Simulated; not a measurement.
```yaml
crystal:
  lattice:
    - [3.36890, 0.00000, 0.00000]
    - [0.00000, 4.38180, 0.00000]
    - [0.00000, 0.00000, 12.09590]
  atoms:
    - { symbol: Sc, position: [0.50000, 0.00000, 0.50000] }
    - { symbol: Sc, position: [0.00000, 0.50000, 0.00000] }
    - { symbol: Sc, position: [0.00000, 0.00000, 0.81111] }
    - { symbol: Sc, position: [0.50000, 0.50000, 0.31111] }
    - { symbol: Sc, position: [0.50000, 0.50000, 0.68889] }
    - { symbol: Sc, position: [0.00000, 0.00000, 0.18889] }
    - { symbol: Fe, position: [0.00000, 0.50000, 0.50000] }
    - { symbol: Fe, position: [0.50000, 0.00000, 0.00000] }
    - { symbol: C, position: [0.00000, 0.83460, 0.62520] }
    - { symbol: C, position: [0.50000, 0.33460, 0.12520] }
    - { symbol: C, position: [0.00000, 0.16540, 0.62520] }
    - { symbol: C, position: [0.50000, 0.66540, 0.12520] }
    - { symbol: C, position: [0.50000, 0.66540, 0.87480] }
    - { symbol: C, position: [0.00000, 0.16540, 0.37480] }
    - { symbol: C, position: [0.50000, 0.33460, 0.87480] }
    - { symbol: C, position: [0.00000, 0.83460, 0.37480] }
```

Space group Immm; spin-polarised. Net moment 0.6 μB in the 8-atom cell of the calculation; other magnetic orders weren't tried.

These are results of DFT PBE, scalar-relativistic, plane waves, PAW, not measurements.

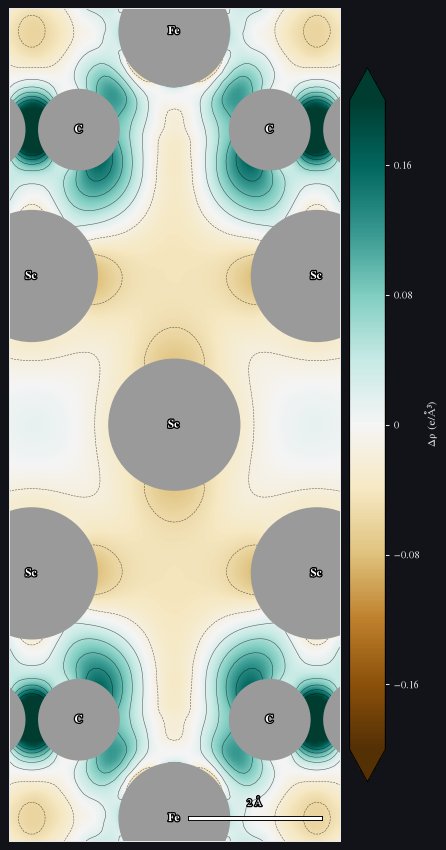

Sc$_{3}$FeC$_{4}$. Density of the crystal less the sum of free-atom densities: a map on the (100) plane of the conventional cell, with grey discs over the atomic cores. Cores are masked to 1.0 Å (Sc), 0.9 Å (Fe) and 0.6 Å (C).

Core electrons are frozen (PAW), so the fields are smoothed inside the atomic spheres.

Where does charge go when the atoms form this crystal?

Answer. C–C (1.45 Å): Δρ is +0.42 e/Å³ at the midpoint, where it peaks: a build-up of bond charge.
- C–Fe (2.11 Å): Δρ is +0.05 e/Å³ at the midpoint (close to a masked core, so read it with care).
- C–Sc (2.36 Å): Δρ is +0.03 e/Å³ at the midpoint (close to a masked core, so read it with care).
- Fe–Sc (2.76 Å): Δρ is about zero at the midpoint (this contact isn't in the plane drawn).
- Over the whole cell, outside the masked cores, the largest gain, 0.42 e/Å³, lies 0.7 Å from a carbon nucleus, and the largest loss, 0.08 e/Å³, lies 1.1 Å from a scandium nucleus and 1.8 Å from a carbon one.
- The rearranged charge, half the integral of |Δρ|, is about 0.19 e an atom.

Cost of the run: 3.4 min on 2 threads of Arm Neoverse N1, with other jobs on the host, peak memory 1.1 GiB.
